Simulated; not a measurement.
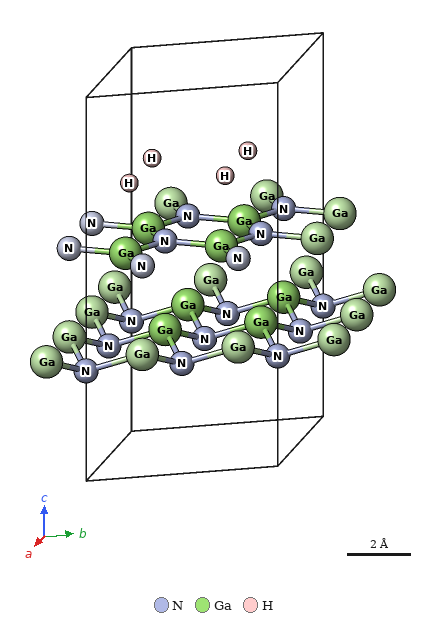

The structure as given in the input (ball-and-stick view of the 2 × 2 repeat of the cell, with the vacuum cut short, seen slightly off an axis; neighbours outside the cell are drawn fainter). An atom can appear more than once, as a periodic image.

# Geometry relaxation of Ga$_{2}$HN$_{2}$ (part 1 of 2)

System: Ga$_{2}$HN$_{2}$ (slab, 5 atoms in the cell).
Method: DFT PBE, scalar-relativistic, plane waves, PAW, PAW set soft_1, spin-polarised.

The structure derives from a Materials Project entry. The input holds or restrains some coordinates.

### What the program printed
```
Engine: dft, aarch64-unknown-linux-gnu
Pseudopotentials: kind: paw
Pseudopotential: N, paw, valence charge 5, recommended cutoff 420 eV (normal), [file]
Pseudopotential: Ga, paw, valence charge 13, recommended cutoff 420 eV (normal), [file]
Pseudopotential: H, paw, valence charge 1, recommended cutoff 420 eV (normal), [file]
Functional definition: PBE
  parameter kappa = 0.804
  parameter beta = 0.06672455060314922
  exchange = pbe_x(kappa = kappa, mu = beta*pi^2/3)
  correlation = pbe_c(beta = beta)
Crystal: 5 atoms, lattice volume = 171.134 Å³
Basis set: ecut = 420 eV, 3423 PW (Γ), exchange–correlation on 48×48×256 points (8 copies of the dense FFT grid, shifted against one another)
Bands: 24, of which v1, the nominal top of the filled ones, is band 19 counted from 1 (18 counted from 0)
Symmetry: 1 space group operations
k-points: 41 of 81 (time reversal used)
Non-local potential: N, projectors of the file, l = 0: 2, l = 1: 2, l = 2: 1
Non-local potential: Ga, projectors of the file, l = 0: 2, l = 1: 2, l = 2: 3, l = 3: 1
Non-local potential: H, projectors of the file, l = 0: 2, l = 1: 1
PAW form: soft (Blöchl's): semilocal exchange-correlation on the pseudo side does not see the compensation charge
PAW one-centre angular grid: N, 110 points (default); XC on 64 Gauss nodes
PAW one-centre angular grid: Ga, 590 points (default); XC on 64 Gauss nodes
PAW one-centre angular grid: H, 110 points (default); XC on 64 Gauss nodes
Initial density: superposition of atomic densities (neutral atoms: chi_scale 0, normalization atom)
Starting moments: Σ|m| = 1 μB on 1 of 5 sites
Initial wavefunctions: pseudopotential atomic-orbital guess
Functional: x = pbe(κ = 0.804, μ = 0.2195149727645171), c = pbe(β = 0.06672455060314922)
SCF iter   1: F=—  HF=-8351.940038 eV  |F-HF|=—  |Δ(HF+E_count)|=         —  Δρ=4.53e-2 (↑4.53e-2 ↓4.32e-2)  dr2=1.96e1  dr2_m=8.86e-3  M=1.000 μB ∫|m|=1.002 μB  β_m=1.00  ethr=3.10e-3  p=-0.000 e·Å  D=-9.69e-7 V/Å  ΔV_dip=0.00 eV  dr2_dipole=9.45e-1  V_vac-E_F(+/−)=7.94/7.94 eV  ⟨swp⟩=6.8  Hψ=9704  notcnv=0
efield: sawtooth ramp at fractional position 0.8398 (placed from the atoms, in the widest stretch of the axis that holds none; the zero of the levels goes with the place), width 0.0400; the density the first Hamiltonian is built on has a dipole p = -0.000 e·Å; the dipole correction subtracts the counter field D = -9.69e-7 V/Å, which shifts the + side's vacuum level by +0.00 eV against the − side's; the planar-averaged density in the ramp window peaks in size at 4.2e-6 e/Å³
preconditioner: auto → none  [insulator: Δε(μ)=0.618 eV  Ē_g=15.094 eV  σ=0.050 eV  W_gap=1.00  n_scr=12 (ndim 8)  ℏωp=17.3 eV  f_vac=0.565  D(μ)=0.00/eV (n_scr^D=0)  ε∞_Penn≈2.3]
SCF iter   2: F=—  HF=-8350.261089 eV  |F-HF|=—  |Δ(HF+E_count)|=    1.68e0  Δρ=4.22e-2 (↑3.43e-2 ↓4.22e-2)  dr2=5.76e1  dr2_m=1.75e-1  M=0.078 μB ∫|m|=0.472 μB  β_m=0.30  ethr=3.10e-3  p=0.401 e·Å  D=4.24e-1 V/Å  ΔV_dip=-8.10 eV  dr2_dipole=2.52e1  V_vac-E_F(+/−)=1.76/9.86 eV  ⟨swp⟩=4.0  Hψ=5417  notcnv=0  defer=107  κ⁻¹=1.0e0(r=1)
preconditioner: auto → LDOS  [metal: Δε(μ)=0.026 eV  Ē_g=14.434 eV  σ=0.050 eV  W_gap=0.27  n_scr=12 (ndim 8)  ℏωp=17.3 eV  f_vac=0.573  D(μ)=1.43/eV (n_scr^D=6)]
spin=Collinear: LDOS preconditioning applied to the charge; magnetization (m = ρ↑ − ρ↓) channel mixes plain (no charge-response kernel on spin).
SCF iter   3: F=—  HF=-8348.082034 eV  |F-HF|=—  |Δ(HF+E_count)|=    2.18e0  Δρ=2.13e-2 (↑2.13e-2 ↓1.95e-2)  dr2=4.03e0  dr2_m=3.56e-2  M=1.000 μB ∫|m|=1.005 μB  β_m=1.00  ethr=3.10e-3  p=0.069 e·Å  D=7.31e-2 V/Å  ΔV_dip=-1.40 eV  dr2_dipole=3.10e-1  V_vac-E_F(+/−)=7.15/8.54 eV  ⟨swp⟩=3.0  Hψ=4862  notcnv=0  defer=94  κ⁻¹=7.8e-3(r=2)
SCF iter   4: F=—  HF=-8347.351615 eV  |F-HF|=—  |Δ(HF+E_count)|=   7.30e-1  Δρ=6.22e-3 (↑6.08e-3 ↓6.22e-3)  dr2=1.26e-1  dr2_m=1.95e-3  M=0.951 μB ∫|m|=0.975 μB  β_m=0.30  ethr=3.10e-3  p=0.122 e·Å  D=1.29e-1 V/Å  ΔV_dip=-2.47 eV  dr2_dipole=2.19e-4  V_vac-E_F(+/−)=5.24/7.71 eV  ⟨swp⟩=2.7  Hψ=3749  notcnv=0  defer=104  κ⁻¹=1.1e-4(r=3)
SCF iter   5: F=—  HF=-8347.355920 eV  |F-HF|=—  |Δ(HF+E_count)|=   4.31e-3  Δρ=2.18e-3 (↑1.92e-3 ↓2.18e-3)  dr2=3.76e-2  dr2_m=2.03e-3  M=0.952 μB ∫|m|=0.979 μB  β_m=1.20  ethr=3.40e-4  p=0.104 e·Å  D=1.10e-1 V/Å  ΔV_dip=-2.11 eV  dr2_dipole=2.33e-3  V_vac-E_F(+/−)=5.07/7.18 eV  ⟨swp⟩=3.6  Hψ=4029  notcnv=0  defer=106
Mixer restart at iter 5: flushing history
spin-set hold released at iteration 5 (site moments contracting): the magnetisation degrees of freedom join the quasi-Newton model from the next iteration; the mixer history was flushed
SCF iter   6: F=—  HF=-8347.357889 eV  |F-HF|=—  |Δ(HF+E_count)|=   1.97e-3  Δρ=1.24e-3 (↑9.68e-4 ↓1.24e-3)  dr2=7.67e-3  dr2_m=1.48e-4  M=0.947 μB ∫|m|=0.988 μB  β_m=0.38  ethr=1.02e-4  p=0.106 e·Å  D=1.12e-1 V/Å  ΔV_dip=-2.14 eV  dr2_dipole=4.84e-4  V_vac-E_F(+/−)=5.09/7.22 eV  ⟨swp⟩=2.1  Hψ=2786  notcnv=0  defer=104
density mixer auto → msr1: a metal under ldos (density of states about μ 0.43 of a free-electron gas's, 12 screened modes)
SCF iter   7: F=—  HF=-8347.359120 eV  |F-HF|=—  |Δ(HF+E_count)|=   1.23e-3  Δρ=8.11e-4 (↑6.37e-4 ↓8.11e-4)  dr2=4.63e-3  dr2_m=4.90e-5  M=0.946 μB ∫|m|=0.990 μB  β_m=0.69  ethr=2.07e-5  p=0.105 e·Å  D=1.11e-1 V/Å  ΔV_dip=-2.11 eV  dr2_dipole=1.18e-3  V_vac-E_F(+/−)=5.10/7.21 eV  ⟨swp⟩=1.5  Hψ=2017  notcnv=0  defer=104
SCF iter   8: F=—  HF=-8347.359950 eV  |F-HF|=—  |Δ(HF+E_count)|=   8.30e-4  Δρ=6.11e-4 (↑3.82e-4 ↓6.11e-4)  dr2=2.80e-3  dr2_m=3.08e-5  M=0.948 μB ∫|m|=0.992 μB  β_m=0.59  ethr=1.25e-5  p=0.103 e·Å  D=1.09e-1 V/Å  ΔV_dip=-2.07 eV  dr2_dipole=7.30e-4  V_vac-E_F(+/−)=5.11/7.19 eV  ⟨swp⟩=1.5  Hψ=1965  notcnv=0  defer=104
SCF iter   9: F=—  HF=-8347.359816 eV  |F-HF|=—  |Δ(HF+E_count)|=   1.34e-4  Δρ=2.76e-4 (↑1.26e-4 ↓2.76e-4)  dr2=5.14e-4  dr2_m=2.97e-5  M=0.949 μB ∫|m|=0.993 μB  β_m=0.71  ethr=7.56e-6  p=0.101 e·Å  D=1.07e-1 V/Å  ΔV_dip=-2.04 eV  dr2_dipole=1.72e-4  V_vac-E_F(+/−)=5.12/7.17 eV  ⟨swp⟩=2.0  Hψ=2220  notcnv=0  defer=104
SCF iter  10: F=—  HF=-8347.359798 eV  |F-HF|=—  |Δ(HF+E_count)|=   1.82e-5  Δρ=1.02e-4 (↑6.32e-5 ↓1.02e-4)  dr2=8.60e-5  dr2_m=5.76e-6  M=0.949 μB ∫|m|=0.994 μB  β_m=0.69  ethr=1.39e-6  p=0.100 e·Å  D=1.06e-1 V/Å  ΔV_dip=-2.02 eV  dr2_dipole=2.51e-5  V_vac-E_F(+/−)=5.13/7.16 eV  ⟨swp⟩=2.1  Hψ=2884  notcnv=0  defer=104
SCF iter  11: F=—  HF=-8347.359789 eV  |F-HF|=—  |Δ(HF+E_count)|=   9.37e-6  Δρ=2.40e-5 (↑2.33e-5 ↓2.40e-5)  dr2=1.60e-5  dr2_m=1.68e-7  M=0.949 μB ∫|m|=0.995 μB  β_m=0.66  ethr=2.32e-7  p=0.100 e·Å  D=1.05e-1 V/Å  ΔV_dip=-2.01 eV  dr2_dipole=7.01e-6  V_vac-E_F(+/−)=5.14/7.15 eV  ⟨swp⟩=2.0  Hψ=3389  notcnv=0  defer=104
SCF iter  12: F=-8347.359785 eV  HF=-8347.359786 eV  |F-HF|=1.54e-6  |Δ(HF+E_count)|=   2.40e-6  Δρ=1.94e-5 (↑1.66e-5 ↓1.94e-5)  dr2=2.96e-6  dr2_m=1.57e-7  M=0.949 μB ∫|m|=0.996 μB  ethr=4.22e-8  p=0.099 e·Å  D=1.05e-1 V/Å  ΔV_dip=-2.01 eV  dr2_dipole=9.28e-7  V_vac-E_F(+/−)=5.15/7.15 eV  ⟨swp⟩=11.9  Hψ=10702  notcnv=0
SCF 1 converged in 12 iterations: F = -8347.359785 eV  dr2 = 2.96e-6
  greatest PAW one-centre occupation: 0.996 electrons in one spin orbital (limit 2), on the Ga atom at site 3 (counted from 0), in its partial waves of l = 2
relax step   1: F+E_penalty+E_count = -8347.35978478 eV  Δ(F+E_penalty+E_count) = +0.000e0 eV  max|allowed force component| = 2.081e-1 eV/Å  Δτ_max = 0.0000 Å  (12 SCF iters, dr2 threshold 1.56e-5 eV, accepted)
Initial density: handed on by an earlier stage of this run
Starting moments: Σ|m| = 1 μB on 1 of 5 sites; this step starts from the density that it was given
Initial wavefunctions: those handed on with the density
iter 1 solved again at ethr=7.17e-6 eV; its pass at ethr=3.10e-3 eV (dr2=2.65e-3 eV) is discarded
SCF iter   1: F=—  HF=-8347.374499 eV  |F-HF|=—  |Δ(HF+E_count)|=         —  Δρ=1.09e-3 (↑7.39e-4 ↓1.09e-3)  dr2=2.86e-3  dr2_m=6.85e-4  M=0.950 μB ∫|m|=0.993 μB  β_m=1.20  ethr=7.17e-6  p=0.099 e·Å  D=1.05e-1 V/Å  ΔV_dip=-2.01 eV  dr2_dipole=3.71e-5  V_vac-E_F(+/−)=5.14/7.15 eV  ⟨swp⟩=1.8  Hψ=6655  notcnv=0  defer=109
efield: sawtooth ramp at fractional position 0.8398 (handed on by an earlier solve), width 0.0400; the density the first Hamiltonian is built on has a dipole p = 0.099 e·Å; the dipole correction subtracts the counter field D = 1.05e-1 V/Å, which shifts the + side's vacuum level by -2.01 eV against the − side's; the planar-averaged density in the ramp window peaks in size at 2.5e-6 e/Å³
preconditioner: auto → LDOS  [metal: Δε(μ)=0.025 eV  Ē_g=14.983 eV  σ=0.050 eV  W_gap=0.26  n_scr=12 (ndim 8)  ℏωp=17.3 eV  f_vac=0.588  D(μ)=0.95/eV (n_scr^D=6)]
spin=Collinear: LDOS preconditioning applied to the charge; magnetization (m = ρ↑ − ρ↓) channel mixes plain (no charge-response kernel on spin).
SCF iter   2: F=—  HF=-8347.378418 eV  |F-HF|=—  |Δ(HF+E_count)|=   3.92e-3  Δρ=7.71e-4 (↑4.68e-4 ↓7.71e-4)  dr2=7.21e-3  dr2_m=7.77e-5  M=0.946 μB ∫|m|=0.993 μB  β_m=1.20  ethr=7.17e-6  p=0.099 e·Å  D=1.05e-1 V/Å  ΔV_dip=-2.01 eV  dr2_dipole=2.27e-3  V_vac-E_F(+/−)=5.16/7.17 eV  ⟨swp⟩=2.0  Hψ=2619  notcnv=0  defer=109  κ⁻¹=1.0e0(r=1)
preconditioner: auto → none  [insulator: Δε(μ)=0.116 eV  Ē_g=14.984 eV  σ=0.050 eV  W_gap=0.52  n_scr=12 (ndim 8)  ℏωp=17.3 eV  f_vac=0.588  D(μ)=1.28/eV (n_scr^D=6)  ε∞_Penn≈2.3]
density mixer auto → broyden: gapped, with few screened modes (density of states about μ 0.47 of a free-electron gas's, 12 screened modes)
SCF iter   3: F=—  HF=-8347.378014 eV  |F-HF|=—  |Δ(HF+E_count)|=   4.05e-4  Δρ=5.91e-4 (↑4.48e-4 ↓5.91e-4)  dr2=1.56e-3  dr2_m=3.81e-5  M=0.950 μB ∫|m|=0.997 μB  β_m=1.20  ethr=7.17e-6  p=0.097 e·Å  D=1.02e-1 V/Å  ΔV_dip=-1.96 eV  dr2_dipole=4.89e-7  V_vac-E_F(+/−)=5.18/7.14 eV  ⟨swp⟩=1.3  Hψ=1920  notcnv=0  defer=109  κ⁻¹=4.3e-2(r=2)
SCF iter   4: F=—  HF=-8347.378569 eV  |F-HF|=—  |Δ(HF+E_count)|=   5.55e-4  Δρ=3.27e-4 (↑3.27e-4 ↓3.22e-4)  dr2=6.46e-4  dr2_m=4.00e-6  M=0.950 μB ∫|m|=0.999 μB  β_m=1.20  ethr=4.21e-6  p=0.096 e·Å  D=1.01e-1 V/Å  ΔV_dip=-1.94 eV  dr2_dipole=5.15e-6  V_vac-E_F(+/−)=5.21/7.14 eV  ⟨swp⟩=2.0  Hψ=2444  notcnv=0  defer=109  κ⁻¹=4.3e-2(r=3)
SCF iter   5: F=—  HF=-8347.378765 eV  |F-HF|=—  |Δ(HF+E_count)|=   1.96e-4  Δρ=2.07e-4 (↑1.87e-4 ↓2.07e-4)  dr2=3.20e-4  dr2_m=3.47e-6  M=0.951 μB ∫|m|=1.000 μB  β_m=1.20  ethr=1.75e-6  p=0.095 e·Å  D=1.01e-1 V/Å  ΔV_dip=-1.93 eV  dr2_dipole=8.37e-5  V_vac-E_F(+/−)=5.20/7.13 eV  ⟨swp⟩=1.4  Hψ=1970  notcnv=0  defer=109  κ⁻¹=5.9e-3(r=4)
SCF iter   6: F=—  HF=-8347.378924 eV  |F-HF|=—  |Δ(HF+E_count)|=   1.59e-4  Δρ=7.83e-5 (↑3.74e-5 ↓7.83e-5)  dr2=7.41e-5  dr2_m=1.69e-6  M=0.951 μB ∫|m|=1.000 μB  β_m=1.20  ethr=8.64e-7  p=0.096 e·Å  D=1.01e-1 V/Å  ΔV_dip=-1.94 eV  dr2_dipole=2.72e-5  V_vac-E_F(+/−)=5.19/7.13 eV  ⟨swp⟩=2.0  Hψ=2293  notcnv=0  defer=109  κ⁻¹=1.8e-3(r=5)
SCF iter   7: F=—  HF=-8347.378929 eV  |F-HF|=—  |Δ(HF+E_count)|=   4.95e-6  Δρ=4.36e-5 (↑1.88e-5 ↓4.36e-5)  dr2=2.57e-5  dr2_m=4.47e-7  M=0.951 μB ∫|m|=1.000 μB  β_m=1.20  ethr=2.00e-7  p=0.096 e·Å  D=1.02e-1 V/Å  ΔV_dip=-1.94 eV  dr2_dipole=1.04e-5  V_vac-E_F(+/−)=5.19/7.13 eV  ⟨swp⟩=1.3  Hψ=1916  notcnv=0  defer=109  κ⁻¹=9.9e-5(r=6)
SCF iter   8: F=—  HF=-8347.378929 eV  |F-HF|=—  |Δ(HF+E_count)|=   2.08e-7  Δρ=1.88e-5 (↑1.30e-5 ↓1.88e-5)  dr2=3.10e-6  dr2_m=3.99e-8  M=0.951 μB ∫|m|=1.000 μB  β_m=1.20  ethr=6.95e-8  p=0.096 e·Å  D=1.02e-1 V/Å  ΔV_dip=-1.95 eV  dr2_dipole=1.17e-6  V_vac-E_F(+/−)=5.19/7.13 eV  ⟨swp⟩=1.0  Hψ=1867  notcnv=0  defer=109  κ⁻¹=9.6e-6(r=7)
iter 9 did not close the SCF: its close was put off until two iterations running show no level that it waits for move by more than its bar (scf_convergence_deferred on its scf_iter line)
SCF iter   9: F=-8347.378932 eV  HF=-8347.378931 eV  |F-HF|=9.04e-7  |Δ(HF+E_count)|=   2.18e-6  Δρ=5.67e-6 (↑5.67e-6 ↓5.59e-6)  dr2=1.22e-7  dr2_m=1.43e-9  M=0.951 μB ∫|m|=1.000 μB  β_m=1.20  ethr=7.31e-9  p=0.096 e·Å  D=1.02e-1 V/Å  ΔV_dip=-1.95 eV  dr2_dipole=1.77e-8  V_vac-E_F(+/−)=5.19/7.13 eV  ⟨swp⟩=10.8  Hψ=8588  notcnv=0  κ⁻¹=2.4e-6(r=8)
iter 10 did not close the SCF: its close was put off until two iterations running show no level that it waits for move by more than its bar (scf_convergence_deferred on its scf_iter line)
SCF iter  10: F=-8347.378932 eV  HF=-8347.378932 eV  |F-HF|=2.02e-7  |Δ(HF+E_count)|=   7.69e-7  Δρ=2.25e-6 (↑2.07e-6 ↓2.25e-6)  dr2=2.49e-8  dr2_m=3.68e-10  M=0.951 μB ∫|m|=1.000 μB  β_m=1.20  ethr=3.29e-10  p=0.096 e·Å  D=1.02e-1 V/Å  ΔV_dip=-1.95 eV  dr2_dipole=5.37e-9  V_vac-E_F(+/−)=5.19/7.13 eV  ⟨swp⟩=4.5  Hψ=6612  notcnv=0  κ⁻¹=1.4e-6(r=8)
SCF iter  11: F=-8347.378932 eV  HF=-8347.378932 eV  |F-HF|=2.44e-8  |Δ(HF+E_count)|=   1.90e-7  Δρ=9.21e-7 (↑7.33e-7 ↓9.21e-7)  dr2=8.72e-9  dr2_m=1.78e-10  M=0.951 μB ∫|m|=1.000 μB  ethr=6.72e-11  p=0.096 e·Å  D=1.02e-1 V/Å  ΔV_dip=-1.95 eV  dr2_dipole=3.22e-9  V_vac-E_F(+/−)=5.19/7.13 eV  ⟨swp⟩=3.3  Hψ=5745  notcnv=0
SCF 2 converged in 11 iterations: F = -8347.378932 eV  dr2 = 8.72e-9
[... from here on the iterations of each SCF are left out, up to the last one ...]
relax step   2: F+E_penalty+E_count = -8347.37893226 eV  Δ(F+E_penalty+E_count) = -1.915e-2 eV  max|allowed force component| = 2.103e-1 eV/Å  Δτ_max = 0.0910 Å  (11 SCF iters, dr2 threshold 2.71e-6 eV, accepted)
efield: sawtooth ramp at fractional position 0.8398 (handed on by an earlier solve), width 0.0400; the density the first Hamiltonian is built on has a dipole p = 0.096 e·Å; the dipole correction subtracts the counter field D = 1.02e-1 V/Å, which shifts the + side's vacuum level by -1.95 eV against the − side's; the planar-averaged density in the ramp window peaks in size at 3.4e-6 e/Å³
preconditioner: auto → LDOS  [metal: Δε(μ)=0.038 eV  Ē_g=15.043 eV  σ=0.050 eV  W_gap=0.40  n_scr=12 (ndim 8)  ℏωp=17.3 eV  f_vac=0.597  D(μ)=0.88/eV (n_scr^D=4)]
spin=Collinear: LDOS preconditioning applied to the charge; magnetization (m = ρ↑ − ρ↓) channel mixes plain (no charge-response kernel on spin).
density mixer auto → msr1: a metal under ldos (density of states about μ 0.54 of a free-electron gas's, 12 screened modes)
SCF 3 converged in 11 iterations: F = -8347.414340 eV  dr2 = 1.52e-8
relax step   3: F+E_penalty+E_count = -8347.41433955 eV  Δ(F+E_penalty+E_count) = -3.541e-2 eV  max|allowed force component| = 1.234e-1 eV/Å  Δτ_max = 0.1950 Å  (11 SCF iters, dr2 threshold 2.76e-6 eV, accepted)
efield: sawtooth ramp at fractional position 0.8398 (handed on by an earlier solve), width 0.0400; the density the first Hamiltonian is built on has a dipole p = 0.091 e·Å; the dipole correction subtracts the counter field D = 9.59e-2 V/Å, which shifts the + side's vacuum level by -1.83 eV against the − side's; the planar-averaged density in the ramp window peaks in size at 4.7e-7 e/Å³
preconditioner: auto → none  [insulator: Δε(μ)=0.049 eV  Ē_g=15.116 eV  σ=0.050 eV  W_gap=0.51  n_scr=12 (ndim 8)  ℏωp=17.3 eV  f_vac=0.606  D(μ)=1.03/eV (n_scr^D=6)  ε∞_Penn≈2.3]
density mixer auto → broyden: gapped, with few screened modes (density of states about μ 0.49 of a free-electron gas's, 12 screened modes)
SCF 4 converged in 10 iterations: F = -8347.412503 eV  dr2 = 2.23e-7
relax step   4: F+E_penalty+E_count = -8347.41250321 eV  Δ(F+E_penalty+E_count) = +1.836e-3 eV  max|allowed force component| = 2.370e-1 eV/Å  Δτ_max = 0.1950 Å  (10 SCF iters, dr2 threshold 5.24e-6 eV, rejected (line search))
efield: sawtooth ramp at fractional position 0.8398 (handed on by an earlier solve), width 0.0400; the density the first Hamiltonian is built on has a dipole p = 0.080 e·Å; the dipole correction subtracts the counter field D = 8.47e-2 V/Å, which shifts the + side's vacuum level by -1.62 eV against the − side's; the planar-averaged density in the ramp window peaks in size at 2.7e-6 e/Å³
preconditioner: auto → none  [insulator: Δε(μ)=0.080 eV  Ē_g=15.103 eV  σ=0.050 eV  W_gap=0.52  n_scr=12 (ndim 8)  ℏωp=17.3 eV  f_vac=0.602  D(μ)=0.42/eV (n_scr^D=4)  ε∞_Penn≈2.3]
preconditioner: auto → LDOS  [metal: Δε(μ)=0.042 eV  Ē_g=14.957 eV  σ=0.050 eV  W_gap=0.42  n_scr=12 (ndim 8)  ℏωp=17.3 eV  f_vac=0.601  D(μ)=0.88/eV (n_scr^D=4)]
spin=Collinear: LDOS preconditioning applied to the charge; magnetization (m = ρ↑ − ρ↓) channel mixes plain (no charge-response kernel on spin).
density mixer auto → msr1: a metal under ldos (density of states about μ 0.81 of a free-electron gas's, 12 screened modes)
SCF 5 converged in 13 iterations: F = -8347.421123 eV  dr2 = 8.00e-10
relax step   5: F+E_penalty+E_count = -8347.42112292 eV  Δ(F+E_penalty+E_count) = -6.783e-3 eV  max|allowed force component| = 4.051e-2 eV/Å  Δτ_max = 0.0827 Å  (13 SCF iters, accepted)
```

The PBE relaxation behind this (5 atoms in its input) needed 4.5 min on one thread of Arm Neoverse V1, with a peak memory of 0.57 GiB. Command: `dft run input.yaml --threads 1 --pin off --max-ram 3072MiB --backend cpu --events-out ev --progress --plain --runs-dir out`. The host was shared, so the time is rough. The program was a development build.
